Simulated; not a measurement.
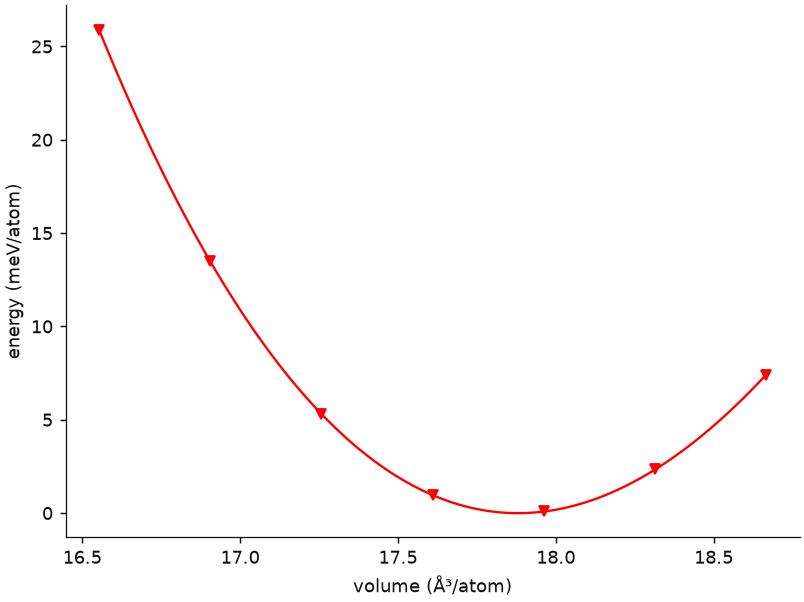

Plotted: energy against volume for MgS, space group Fm-3m (No. 225).

Structure:
```
CELL_PARAMETERS angstrom
0.00000 2.60165 2.60165
2.60165 0.00000 2.60165
2.60165 2.60165 0.00000
ATOMIC_POSITIONS crystal
S 0.50000 0.50000 0.50000
Mg 0.00000 0.00000 0.00000
```

Computed with an electronic-structure code: plane-wave DFT, no spin polarisation; energies at scaled volumes of the given cell, shape and fractions fixed, counted from the fit's minimum, third-order Birch-Murnaghan fit. Level: PBE.

- k mesh: 9×9×9
- occupations: Fermi–Dirac
- smearing width: 0.05 eV
- potentials: built-in PAW
- wave cutoff: 420 eV
- density cutoff: 1680 eV

This calculation gives: equilibrium volume 17.88 Å³/atom and bulk modulus 74.0 GPa.

Now the level changes from PBE to LDA. What happens?

The equilibrium volume falls from 17.88 to 16.87 Å³/atom (−5.6 %) and the bulk modulus rises from 74.0 to 83.2 GPa (+12 %). As usual, the local density approximation binds more tightly than this gradient-corrected functional.

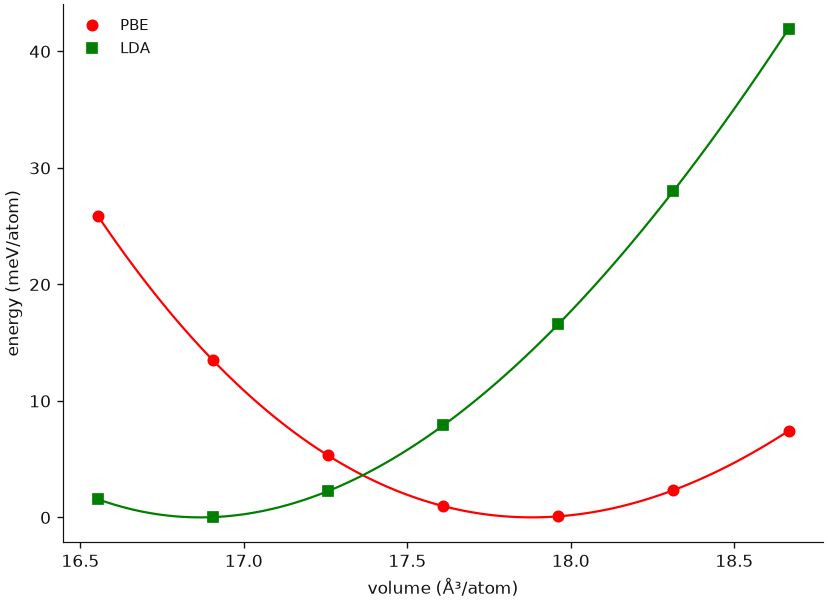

The two results together.

V0 and the bulk modulus come from third-order Birch–Murnaghan fits.

Wall times with 2 atoms in the input: LDA single point (7 runs), 0.55 to 0.79 s each; PBE single point (7 runs), 0.56 to 0.81 s each; PBE equation of state, 4.4 s; LDA equation of state, 4.6 s. They ran on 2 threads of Arm Neoverse V1. The times give a sense of scale, and aren't a controlled comparison. The hosts were shared with other jobs. The program was a development build.
